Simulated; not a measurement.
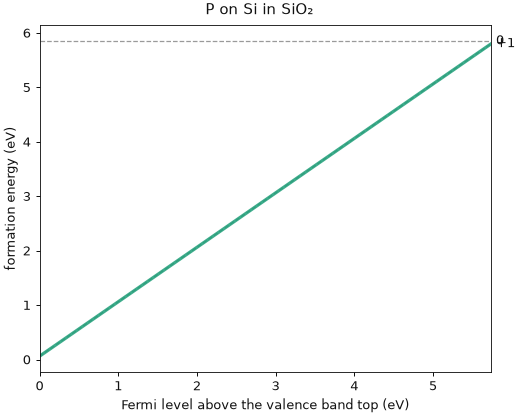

Plotted: formation energy of each charge state against the Fermi level for P on Si in SiO₂. The thick line follows the lowest charge state; the axis spans the host's computed gap.

Cell as given: a = 5.120 Å, b = 5.120 Å, c = 5.120 Å, α = 121.21°, β = 121.21°, γ = 87.91°; 6 atoms.

Calculation: plane-wave DFT with PAW datasets, no spin-orbit coupling: charge states of a defect in a supercell, each relaxed, energies with the Fermi level at the host's valence band top, point-charge and alignment terms added, levels over that top; states with a carrier in a band of the host get no energy and no level, and a charge is named only where none of them lies lower; host gap over the whole zone. Level: PBE.

| setting | value |
| --- | --- |
| host atoms in supercell | 24 |
| wave cutoff | 420 eV |
| k mesh | 2×2×2 |
| k shift | (0.5, 0.5, 0.5) (mesh steps) |
| xc grid | 2 |
| gaussian smearing | 0.02 eV |
| start displacement | 0 Å |
| electrons started on | no chosen atoms |
| host gap | 5.738 eV |

> At which Fermi levels does the stable charge change?

Of the charges run, +1 is the lowest at every Fermi level in the gap, so no transition level between them lies inside it.

> Which charge is stable in p-type, intrinsic and n-type conditions?

Of the charges run, the lowest is +1 at the valence band top, +1 at mid-gap and +1 at the conduction band bottom, 5.74 eV higher.

> What is the formation energy at mid-gap?

With the Fermi level at mid-gap the formation energy is 2.9 eV against the elements' standard states.

Keep in mind: no random start, atoms held to the supercell's symmetry; small supercell.

Wall time of the runs with 24 atoms in the input: PBE single point, 0.98 s; PBE relaxation (2 runs), 6.3 to 15 s each. They ran on 8 threads of Arm Neoverse V2. Launch command: `dft run input.yaml --threads 8 --pin off --max-ram 16384MiB --backend cpu --events-out ev --progress --plain --runs-dir out`. The times give a sense of scale, and aren't a controlled comparison. The machines were shared with other jobs. The program was a development build.
